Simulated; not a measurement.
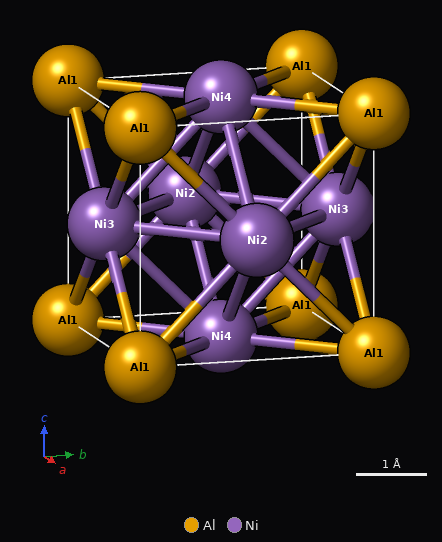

**Figure 1.** The input geometry (ball-and-stick view of the cell of the calculation, seen slightly off an axis; atoms are numbered from 1 in the order of the input). An atom can appear more than once, as a periodic image. Near neighbours in the periodic cell (some may lie outside the picture): Al has 12 Ni at 2.49 Å; Ni has 4 Al at 2.49 Å and 8 Ni at 2.49 Å.

**Band-structure calculation, with input and output: AlNi3**

The run: band-structure calculation of AlNi3 (Pm-3m, 4 atoms in the cell). Method and program: DFT PBEsol, scalar-relativistic, plane waves, PAW, spin-polarised.

The structure derives from a Materials Project entry. Figures and captions count atoms from 1; the log counts them from 0 in places.

Log
```
Warning: checkpoint.read: spin seed differs: saved 7b7f9a96478c…, current c54bbc030d02…; the loaded state replaces the seed-built initial guess (but the starting_ns of a DFT+U solve that opens without the state's occupation matrices), so the run may converge into the producing seed's basin, or, where the symmetry group that follows from this deck's starting moments and starting_ns does not hold the saved magnetisation, lose that magnetisation at its first build. Where atoms have moved since the state was saved, this difference can also decide whether moments are moved with them. A self-consistent run of this deck without the state starts from its starting moments and, under a DFT+U term, its starting_ns
scf.n_extra_bands = 10 over 29 filled bands (N_el = 57.0): the run solves 39 bands
Engine: dft, aarch64-unknown-linux-gnu
Pseudopotentials: kind: paw
Pseudopotential: Al, paw, valence charge 3, recommended cutoff 420 eV (normal), Al.paw
Pseudopotential: Ni, paw, valence charge 18, recommended cutoff 420 eV (normal), Ni.paw
Functional definition: PBEsol
  exchange = pbesol_x
  correlation = pbesol_c
Crystal: 4 atoms, lattice volume = 43.580 Å³
Basis set: ecut = 420 eV, 847 PW (Γ), exchange–correlation on 48×48×48 points (8 copies of the dense FFT grid, shifted against one another)
Bands: 39, of which v1, the nominal top of the filled ones, is band 29 counted from 1 (28 counted from 0)
Symmetry: 48 space group operations
Space group: Pm-3m (ITA 221), of the structure as read, at distance tolerance 3.5e-5 Å
Magnetic group: BNS 221.92 (UNI 1594), of the structure as read, at distance tolerance 3.5e-5 Å
k-points: 84 of 1728
Non-local potential: Al, projectors of the file, l = 0: 2, l = 1: 2, l = 2: 1
Non-local potential: Ni, projectors of the file, l = 0: 3, l = 1: 2, l = 2: 3, l = 3: 1
PAW form: soft (Blöchl's): semilocal exchange-correlation on the pseudo side does not see the compensation charge
PAW frozen core: Al, regenerated for the run's functional, and the local potential with it (the file was generated under x = pbe(κ = 0.804, μ = 0.2195149727645171), c = pbe(β = 0.06672455060314922))
PAW frozen core: Ni, regenerated for the run's functional, and the local potential with it (the file was generated under x = pbe(κ = 0.804, μ = 0.2195149727645171), c = pbe(β = 0.06672455060314922))
PAW one-centre angular grid: Al, 110 points (default); XC on 64 Gauss nodes
PAW one-centre angular grid: Ni, 590 points (default); XC on 64 Gauss nodes
Initial density: read from a saved state, or passed on in memory by an earlier SCF of this step, an earlier step, the calling program or the single point that the run made first
Stability of the state it starts from, as read at its close in the collinear treatment: not read negative (Ritz values of 1 − χ₀K, real part plus size of imaginary part, from 0.33 to 1.0, by its mixing steps under the symmetry group of the SCF that read it); its run was given moments
Starting moments: Σ|m| = 0.84 μB on 3 of 4 sites; this step starts from the density that it was given
Initial wavefunctions: pseudopotential atomic-orbital guess
Functional: x = pbesol(κ = 0.804, μ = 0.12345679012345678), c = pbesol(β = 0.046)
iter 1 solved again at ethr=5.17e-8 eV; its pass at ethr=3.10e-3 eV (dr2=2.95e-5 eV) is discarded
SCF iter   1: F=—  HF=-17941.253182 eV  |F-HF|=—  |Δ(HF+E_count)|=         —  Δρ=1.42e-7 (↑1.42e-7 ↓9.77e-8)  dr2=1.35e-11  dr2_m=2.83e-13  M=0.688 μB ∫|m|=0.851 μB  β_m=0.30  ethr=5.17e-8  ⟨swp⟩=3.1  Hψ=42618  notcnv=0
eigensolver tolerance schedule: the retry pair's looser diagonalisation over-reported the residual by 2177707.02 of it (diagonalisation noise at an unbounded share of the residual, at the tolerance the schedule requests for it); recorded, not acted on — ethr = c·dr2/N_el stays at c = 1.0e-1
preconditioner: auto → Kerker (q_TF=auto, 2.853 Å⁻¹)  [metal: Δε(μ)=0.002 eV  Ē_g=10.654 eV  σ=0.100 eV  W_gap=0.01  n_scr=18 (ndim 8)  ℏωp=32.3 eV  f_vac=0.001  D(μ)=3.35/eV (n_scr^D=32)]
spin=Collinear: Kerker preconditioning applied to the charge; magnetization (m = ρ↑ − ρ↓) channel mixes plain (no charge-response kernel on spin).
SCF iter   2: F=-17941.253182 eV  HF=-17941.253182 eV  |F-HF|=2.91e-11  |Δ(HF+E_count)|=   1.05e-8  Δρ=2.08e-7 (↑1.49e-7 ↓2.08e-7)  dr2=3.33e-11  dr2_m=3.81e-13  M=0.688 μB ∫|m|=0.851 μB  ethr=1.00e-12  ⟨swp⟩=10.8  Hψ=41032  notcnv=0
SCF 1 converged in 2 iterations: F = -17941.253182 eV  dr2 = 3.33e-11
  greatest PAW one-centre occupation: 1.001 electrons in one spin orbital (limit 2), on the Ni atom at site 3 (counted from 0), in its partial waves of l = 1
NSCF: frozen V_eff on 86 k-points
NSCF: frozen V_eff on 220 k-points
SCF converged after 2 iterations
Magnetization: 0.6882 μB (28.8441 up, 28.1559 down)
Absolute magnetization: 0.8514 μB (∫|ρ↑−ρ↓|, with the PAW one-centre terms)
Spin contamination: 0.0079 ħ² per cell (⟨S²⟩ above its minimum at these occupations)
Per-site moments (μB) at R_I (Å): [(-0.01524655512876515, 1.026454302809914), (0.2535577433569565, 1.026454302809914), (0.25355774335695686, 1.026454302809914), (0.2535577433569566, 1.026454302809914)]
Free energy (F): -17941.253182 eV
Harris-Foulkes:  -17941.253182 eV  (|F-HF|=2.91e-11)
Internal energy: -17941.236421 eV  (E = F + TS)
E sigma→0 (E₀):  -17941.244801 eV
Entropy (-TS):   -0.016761 eV (-4.190 meV/atom)
Fermi energy:    16.376886 eV
--- Per-component energies (eV) ---
  E_band       = -902.034470
  E_kinetic    = 880.221495
  E_local      = -11850.040910  (includes V_loc(G=0)·N_el)
  E_nonlocal   = 1919.591891
  E_hartree    = 5043.324356
  E_xc         = -296.379197
  E_vxc        = -361.779895  (∫ρ·V_xc dr)
  E_paw        = -5240.942314  (= ΣΔE_a)
  E_vpaw       = -1576.678178  (= ΣTr[D̂ρ^β])
  E_aug_tail   = 0.001585  (compensation charges beyond the density's cutoff)
  E_ewald      = -8397.624332
  E_core_change = 0.611006  (= ΣΔE_core)
  E_smearing   = -0.016761  (= −TS)
  E_closure    = -0.000000  (closes the sum)
  Σ components = -17941.253182   (vs F -17941.253182, Δ=0.00e0)
--- Forces (eV/Å), atoms counted from 1 ---
  atom   1  Al     0.00000000     0.00000000     0.00000000
  atom   2  Ni     0.00000000    -0.00000000     0.00000000
  atom   3  Ni    -0.00000000    -0.00000000    -0.00000000
  atom   4  Ni    -0.00000000    -0.00000000    -0.00000000
  max |Σ_I F_I| component: 3.56e-29 eV/Å
--- Stress (GPa, compression-positive) ---
        0.003400       0.000000       0.000000
        0.000000       0.003400       0.000000
        0.000000       0.000000       0.003400
  P = ⅓ Tr σ = 0.0034 GPa (0.034 kbar)
--- Band table (eV; the first three rows and the last of 168) ---
  k-point 0 ↑: bands = ["-86.4900", "-86.4557", "-86.4557", "-47.0894", "-47.0894", "-47.0894", "-47.0082", "-47.0082", "-47.0082", "-46.9340", "-46.9340", "-46.9340", "6.1185", "11.8279", "12.5293", "12.5293", "12.9043", "12.9043", "12.9043", "14.9465", "14.9465", "14.9465", "15.8209", "15.8209", "16.1361", "16.3317", "16.3317", "16.3317", "17.1930", "17.1930", "17.1930", "23.0837", "23.0837", "23.9829", "28.8186", "28.8186", "28.8186", "30.5575", "30.5575"]
  k-point 1 ↑: bands = ["-86.4895", "-86.4562", "-86.4557", "-47.0880", "-47.0880", "-47.0871", "-47.0086", "-47.0086", "-47.0083", "-46.9367", "-46.9351", "-46.9351", "6.2057", "11.8562", "12.4781", "12.5855", "12.9195", "12.9195", "12.9252", "14.8957", "14.8957", "14.9233", "15.7681", "15.8221", "16.1022", "16.1022", "16.1030", "16.3318", "16.8421", "17.5350", "17.5350", "23.0749", "23.3689", "24.2664", "28.4068", "28.4068", "28.5627", "29.9629", "29.9629"]
  k-point 2 ↑: bands = ["-86.4880", "-86.4577", "-86.4556", "-47.0837", "-47.0837", "-47.0802", "-47.0098", "-47.0098", "-47.0086", "-46.9443", "-46.9381", "-46.9381", "6.4654", "11.8853", "12.3393", "12.7479", "12.9635", "12.9635", "12.9851", "14.7564", "14.7564", "14.8576", "15.5785", "15.7655", "15.7655", "15.8215", "16.0083", "16.1559", "16.3320", "18.2032", "18.2032", "23.0489", "23.6382", "25.3726", "27.1914", "27.1914", "27.9719", "29.3269", "30.0626"]
  k-point 83 ↓: bands = ["-86.1497", "-86.1497", "-86.1497", "-46.8001", "-46.8001", "-46.8001", "-46.7699", "-46.6690", "-46.6690", "-46.6690", "-46.5757", "-46.5757", "10.6016", "12.4003", "12.4003", "12.4003", "14.1945", "14.1945", "14.1945", "14.4821", "14.4821", "14.4821", "15.1994", "15.1994", "15.1994", "15.4699", "15.4699", "16.0247", "16.4947", "16.4947", "16.4947", "20.1198", "20.7119", "20.7119", "20.7119", "34.6859", "34.6859", "36.6077", "36.6077"]
--- Löwdin populations: 4 sites ---
  site symbol       q [e]    m [muB]
     0     Al      3.5408    -0.0397
     1     Ni     17.6272     0.2509
     2     Ni     17.6272     0.2509
     3     Ni     17.6272     0.2509
  spilling = 0.010132 (of n_electrons = 57.000000)
--- Bader charges: 4 sites ---
  site symbol  charge [e]  shift [e]    m [muB]
     0     Al      1.9405     0.0002    -0.0127
     1     Ni     -0.6468     0.0001     0.2336
     2     Ni     -0.6468     0.0001     0.2336
     3     Ni     -0.6468     0.0001     0.2336
  estimated error of the sums over rays = 2.5e-4 e
```

File bader_charges.tsv
```
# site	symbol	x_ang	y_ang	z_ang	partial_charge_e	electrons	volume_ang3	relative_density_drop	shared_charge_e	partial_wave_shift_e	spin_moment_mub
# quadrature_error_electrons = 2.5e-4
0	Al	0.0000	0.0000	0.0000	1.94051	11.05949	5.29	-	1.94051	0.00019	-0.01266
1	Ni	0.0000	1.7595	1.7595	-0.64684	28.64684	12.76	-	-0.64684	0.00006	0.23363
2	Ni	1.7595	0.0000	1.7595	-0.64683	28.64683	12.76	-	-0.64683	0.00006	0.23363
3	Ni	1.7595	1.7595	0.0000	-0.64683	28.64683	12.76	-	-0.64683	0.00006	0.23363
```

File populations.tsv
```
# site	symbol	l	j	q_up	q_dn
# orbitals = lowdin
# n_electrons = 57.000000
# spilling = 0.010132
0	Al	0_3S	-	0.575752	0.573878
0	Al	1_3P	-	1.174813	1.216403
1	Ni	0_3S	-	0.993588	0.993684
1	Ni	0_4S	-	0.365833	0.371073
1	Ni	1_3P	-	2.997120	2.997209
1	Ni	2_3D	-	4.582517	4.326197
2	Ni	0_3S	-	0.993588	0.993684
2	Ni	0_4S	-	0.365833	0.371073
2	Ni	1_3P	-	2.997120	2.997209
2	Ni	2_3D	-	4.582517	4.326197
3	Ni	0_3S	-	0.993588	0.993684
3	Ni	0_4S	-	0.365833	0.371073
3	Ni	1_3P	-	2.997120	2.997209
3	Ni	2_3D	-	4.582517	4.326197
```

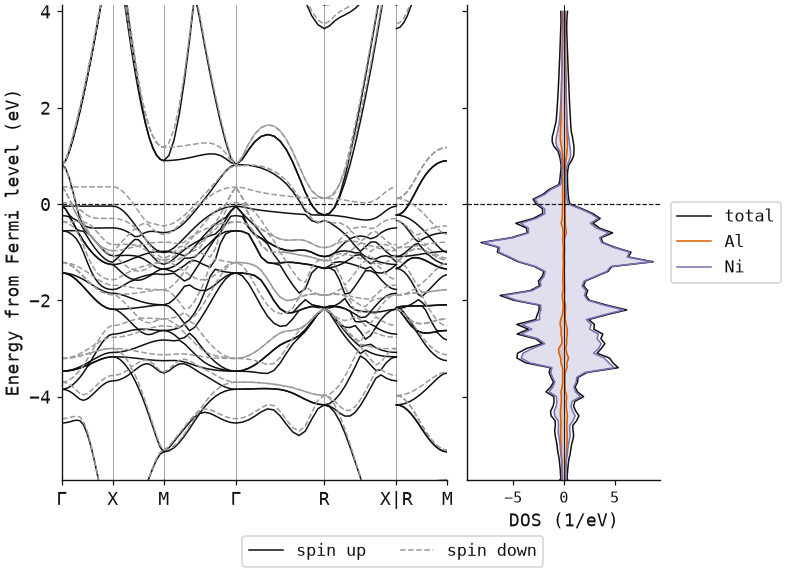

**Figure 2.** Band structure along Γ–X–M–Γ–R–X|R–M and density of states (projected on Löwdin-orthogonalised atomic shells), with energies from the Fermi level. Bands cross the Fermi level: a metal at this level of theory.

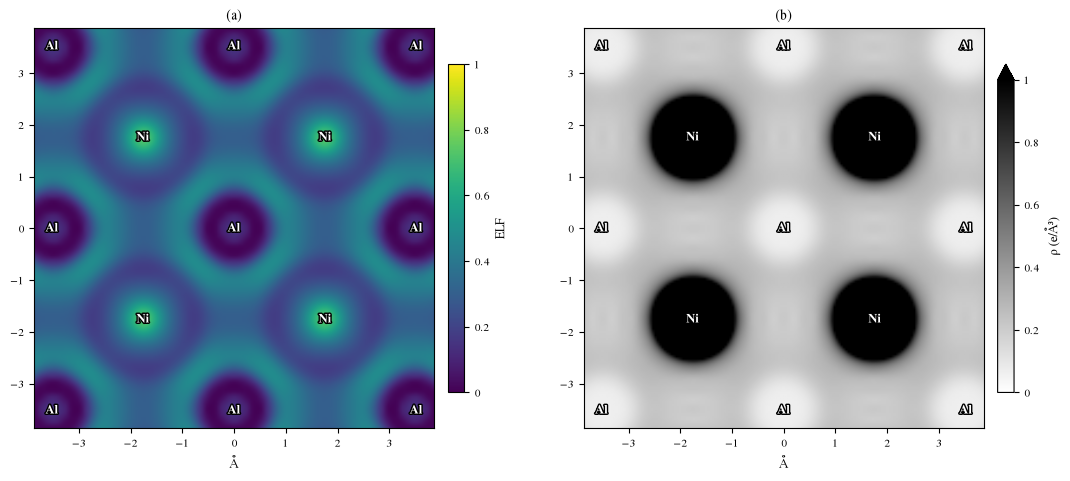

**Figure 3.** (a) electron localisation function; (b) valence electron density on the (010) plane of the conventional cell. The section cuts through Al and Ni sites. Al–Ni (2.49 Å): the density is about 0.31 e/Å³ at the midpoint; the ELF is about 0.35 at the midpoint; no localised pair between them. Away from the nuclei the density in this plane falls to 0.19 e/Å³ at its lowest. The strong features right at Ni lie inside the PAW spheres (semicore, d or f shells) and say nothing about bonding. The fields are those of the smooth PAW valence density.

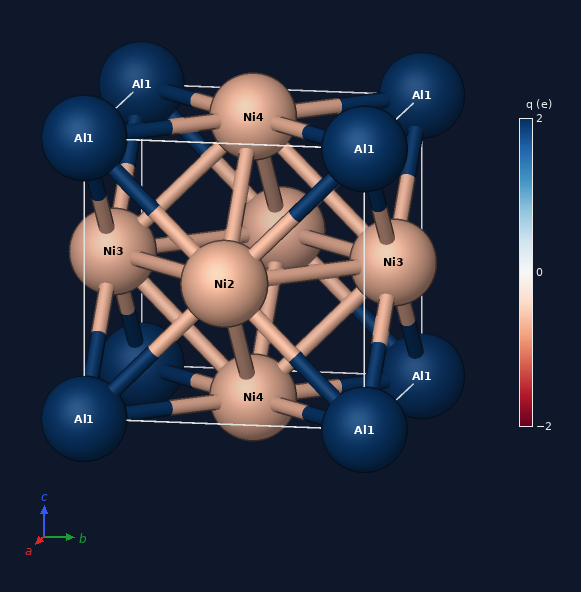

**Figure 4.** Bader charges, as the colour of each atom (ball-and-stick view of the cell of the calculation, seen slightly off an axis; atoms are numbered from 1 in the order of the input). By element: Al +1.94 and Ni −0.65 e.

The run was set up as follows.

Input file
```yaml
crystal:
  lattice:
    - [3.5190923544, 0.0, 0.0]
    - [0.0, 3.5190923544, 0.0]
    - [0.0, 0.0, 3.5190923544]
  atoms:
    - { symbol: Al, position: [0.0, 0.0, 0.0] }
    - { symbol: Ni, position: [0.0, 0.5, 0.5], spin: 0.28 }
    - { symbol: Ni, position: [0.5, 0.0, 0.5], spin: 0.28 }
    - { symbol: Ni, position: [0.5, 0.5, 0.0], spin: 0.28 }
basis:
  ecutwfc: 420
kpoints:
  mp_grid: { grid: [12, 12, 12] }
  band_path:
    path:
      - [[0.0, 0.0, 0.0], [0.0, 0.5, 0.0], [0.5, 0.5, 0.0], [0.0, 0.0, 0.0], [0.5, 0.5, 0.5], [0.0, 0.5, 0.0]]
      - [[0.5, 0.5, 0.5], [0.5, 0.5, 0.0]]
    npoints: 14
hamiltonian:
  xc: pbesol
scf:
  occupations: { method: gaussian, width: 0.1 }
  n_extra_bands: 10
output:
  forces: true
  stress: true
  eigenvalues: true
  populations: true
  dos: { projected: true, de: 0.02, nscf_kmesh: { grid: [18, 18, 18] } }
  bader: true
  write_density: true
  write_potential: true
  elf: true
  volumetric_format: npy
magnetization:
  spin_polarized: true
checkpoint:
  read: start.run
  write: ck
  compress: false
  write_wavefunctions: false
  write_every: 100000
```

Command:
```bash
dft run input.yaml --threads 1 --pin off --max-ram 2560MiB --backend cpu --events-out ev --progress --plain --runs-dir out
```

Summary

```json
{"quantity": "outcome", "value": "converged"}
{"quantity": "space group (tolerance 0.01 Å)", "value": "Pm-3m (221)"}
{"quantity": "electrons treated", "value": "57"}
{"quantity": "free energy", "value": "−17941.2532 eV"}
{"quantity": "Fermi energy", "value": "16.377 eV"}
{"quantity": "gap on the k-point mesh", "value": "none (metallic)"}
{"quantity": "net moment of the cell", "value": "0.69 μB"}
{"quantity": "integrated absolute moment", "value": "0.85 μB"}
{"quantity": "pressure", "value": "0.00 GPa"}
{"quantity": "largest force (length of the vector)", "value": "under 0.001 eV/Å"}
{"quantity": "hardware", "value": "1 thread of Arm Neoverse V1, 24 GiB of memory available, shared host"}
{"quantity": "wall time", "value": "63 s"}
{"quantity": "peak memory", "value": "0.53 GiB"}
```

The program warns: no lower state was ruled out.
